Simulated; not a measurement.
# Calculations on BaAlGeH

**1. Scan**

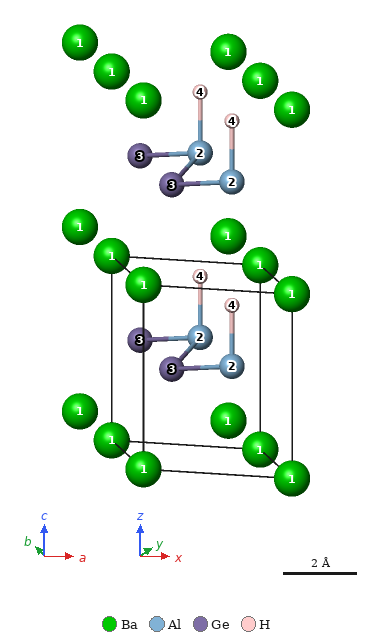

A scan of a crystal of BaAlGeH (P3m1): the cell is strained equally along x and y and separately along z, with the atoms kept at their fractional coordinates. x, y and z are the Cartesian axes of the input. The picture shows the reference cell. A ball-and-stick model of the cell of the calculation, repeated 1 × 2 × 2 with one cell outlined, seen slightly off an axis.

Computed with DFT PBEsol, scalar-relativistic, plane waves, PAW. Settings: plane-wave cutoff 420 eV; k-point mesh 6 × 6 × 6; occupations gaussian; smearing width 0.05 eV; no spin polarisation. Energies (free energies at the smearing named) are counted from the cell as listed in its source, which wasn't relaxed.

The input:
```yaml
crystal:
  lattice:
    - [4.3448392139, 0.0, 0.0]
    - [-2.172419607, 3.7627411346, 0.0]
    - [0.0, 0.0, 5.21606]
  atoms:
    - { symbol: Ba, position: [0.0, 0.0, 0.0] }
    - { symbol: Al, position: [0.6666666667, 0.3333333333, 0.5395] }
    - { symbol: Ge, position: [0.3333333333, 0.6666666667, 0.4551] }
    - { symbol: H, position: [0.6666666667, 0.3333333333, 0.8703] }
basis:
  ecutwfc: 420
kpoints:
  mp_grid: { grid: [6, 6, 6] }
hamiltonian:
  xc: pbesol
scf:
  occupations: { method: gaussian, width: 0.05 }
output:
  forces: true
  stress: true
  eigenvalues: true
  write_density: true
  write_potential: true
  elf: true
  volumetric_format: npy
```

Launched with:
```bash
dft run input.yaml --threads 1 --pin off --max-ram 2560MiB --backend cpu --events-out ev --progress --plain --runs-dir out
```

Question: Give the energy at each point on a grid with rows −0.080, −0.040, 0.000, 0.040, 0.080 and columns −0.080, −0.040, 0.000, 0.040, 0.080 (strain along x and y; strain along z).

Answer: Rows: strain along x and y; columns: strain along z; values in meV/atom.

```csv
,−0.080,−0.040,0.000,0.040,0.080
−0.080,218.1,161.2,133.4,128.3,140.8
−0.040,75.6,36.6,23.1,29.6,51.2
0.000,27.4,2.2,0.0,15.5,44.2
0.040,47.6,33.0,39.4,61.8,96.1
0.080,115.7,109.1,121.9,149.5,187.9
```

In pairs of (strain along x and y; strain along z): the lowest computed point lies at (0.000, 0.000) (0.0 meV/atom), the highest at (−0.080, −0.080) (218.1 meV/atom). The valley is tilted: raising the in-plane strain is made harder by raising the strain along z. Over the ranges scanned the energy rises more along the first axis, the in-plane strain. The pressure runs from −8.0 GPa at (0.080, 0.080) to 20.2 GPa at (−0.080, −0.080).

**2. Scan**

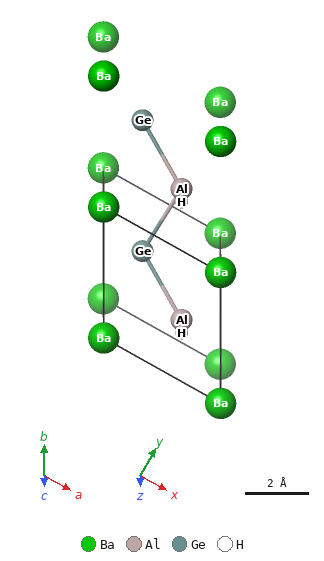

A scan of a crystal of BaAlGeH (P3m1): the cell is strained equally along x and y and separately along z, with the atoms kept at their fractional coordinates. x, y and z are the Cartesian axes of the input. The picture shows the reference cell. A ball-and-stick model of the cell of the calculation, repeated 1 × 2 × 1 with one cell outlined, seen along the c axis, with a slight tilt.

These are results of DFT r2SCAN, scalar-relativistic, plane waves, PAW, not measurements. Set-up: plane-wave cutoff 500 eV; k-point mesh 6 × 6 × 6; occupations gaussian; smearing width 0.05 eV; no spin polarisation. Energies (free energies at the smearing named) are counted from the cell as listed in its source, which wasn't relaxed.

Input file:
```yaml
crystal:
  lattice:
    - [4.3448392139, 0.0, 0.0]
    - [-2.172419607, 3.7627411346, 0.0]
    - [0.0, 0.0, 5.21606]
  atoms:
    - { symbol: Ba, position: [0.0, 0.0, 0.0] }
    - { symbol: Al, position: [0.6666666667, 0.3333333333, 0.5395] }
    - { symbol: Ge, position: [0.3333333333, 0.6666666667, 0.4551] }
    - { symbol: H, position: [0.6666666667, 0.3333333333, 0.8703] }
basis:
  ecutwfc: 500
kpoints:
  mp_grid: { grid: [6, 6, 6] }
hamiltonian:
  xc: r2scan
scf:
  occupations: { method: gaussian, width: 0.05 }
output:
  forces: true
  stress: true
  eigenvalues: true
```

Command:
```bash
dft run input.yaml --threads 1 --pin off --max-ram 2560MiB --backend cpu --events-out ev --progress --plain --runs-dir out
```

**What energies does the calculation give on a grid with rows −0.050, −0.025, 0.000, 0.025, 0.050 and columns −0.050, −0.025, 0.000, 0.025, 0.050 (strain along x and y; strain along z)?**

Rows: strain along x and y; columns: strain along z; values in meV/atom.

```
        −0.050  −0.025  0.000  0.025  0.050
−0.050   105.8    79.5   63.8   57.1   58.1
−0.025    46.4    26.2   15.8   13.8   18.8
 0.000    20.8     5.8    0.0    2.0   10.6
 0.025    22.9    12.4   10.5   16.0   27.6
 0.050    47.4    40.7   42.2   50.6   64.9
```

In pairs of (strain along x and y; strain along z): the lowest computed point lies at (0.000, 0.000) (0.0 meV/atom), the highest at (−0.050, −0.050) (105.8 meV/atom). The valley is tilted: raising the in-plane strain is made harder by raising the strain along z. Over the ranges scanned the energy rises more along the first axis, the in-plane strain. The pressure runs from −5.7 GPa at (0.050, 0.050) to 12.3 GPa at (−0.050, −0.050).

**3. Energy map**

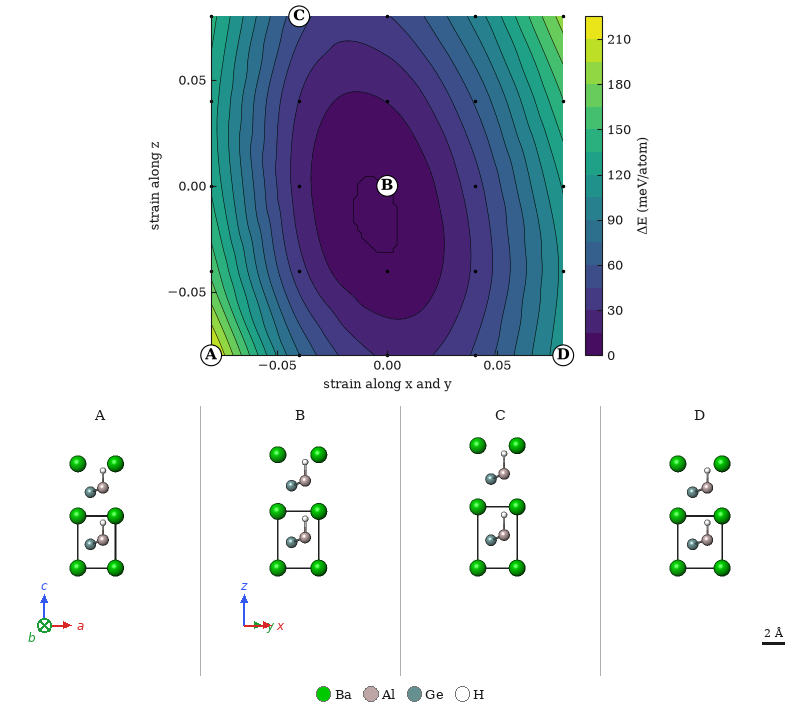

A scan of a crystal of BaAlGeH (P3m1): the cell is strained equally along x and y and separately along z, with the atoms kept at their fractional coordinates. x, y and z are the Cartesian axes of the input. The map is interpolated between the computed points (dots). The lettered frames are marked on it. The picture is a ball-and-stick view of the cell of the calculation, repeated 1 × 2 × 2 with one cell outlined, seen along the b axis.

Level of theory: DFT PBEsol, scalar-relativistic, plane waves, PAW. (plane-wave cutoff 420 eV; k-point mesh 6 × 6 × 6; occupations gaussian; smearing width 0.05 eV; no spin polarisation). Energies (free energies at the smearing named) are counted from the cell as listed in its source, which wasn't relaxed.

Q: What does the map show?

A: In pairs of (strain along x and y; strain along z): the lowest computed point lies at (0.000, 0.000) (0.0 meV/atom), the highest at (−0.080, −0.080) (218.1 meV/atom). The valley is tilted: raising the in-plane strain is made harder by raising the strain along z. Over the ranges scanned the energy rises more along the first axis, the in-plane strain. The pressure runs from −8.0 GPa at (0.080, 0.080) to 20.2 GPa at (−0.080, −0.080). The frames lie at A (−0.080, −0.080): 218.1 meV/atom, B (0.000, 0.000): 0.0 meV/atom, C (−0.040, 0.080): 51.2 meV/atom, D (0.080, −0.080): 115.7 meV/atom.

Wall-clock times with 4 atoms in the input, where recorded: PBEsol single point (25 runs), 5.9 to 12 s each; r2SCAN single point (24 runs), 13 to 20 s each. They ran on one thread of Arm Neoverse V1. This isn't a like-for-like benchmark. The hosts were shared with other jobs. The program was a development build.
